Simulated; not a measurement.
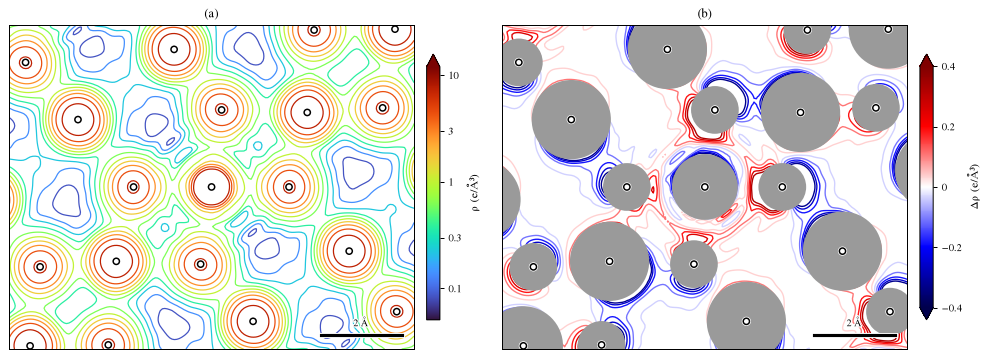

A point defect in TiO2, in a 48-site supercell (relaxed): (a) valence pseudo-density and (b) its difference from the perfect crystal, on a plane through the defect site (centre) and two of its neighbours; periodic copies of the defect may show near the edges. Circles mark nuclei; grey discs cover the cores in (b).

Host space group Imma; k mesh 2×2×2, Gaussian smearing of 0.05 eV; spin-polarised. The host cell comes from a database of computed structures, not from a measurement. Periodic copies of the defect are only 6.6 Å apart, so its states may overlap. The defect started at one place with small seeded moments; other sites and spin states weren't tried.

The calculation used DFT PBE, scalar-relativistic, plane waves, PAW.

### Which defect is it: an oxygen vacancy, Ge on a titanium site or interstitial Li?

Ge on a titanium site: the site holds an atom whose density differs from that of its host twins. Counted by group, the number of valence electrons is unchanged (the map also holds the semicore shells that the PAW files keep).

Run times: 3.3 min (neutral defect) and 12 s (perfect supercell), on 4 threads of AMD EPYC 7R43 64-Core Processor (Zen 3) (shared host).
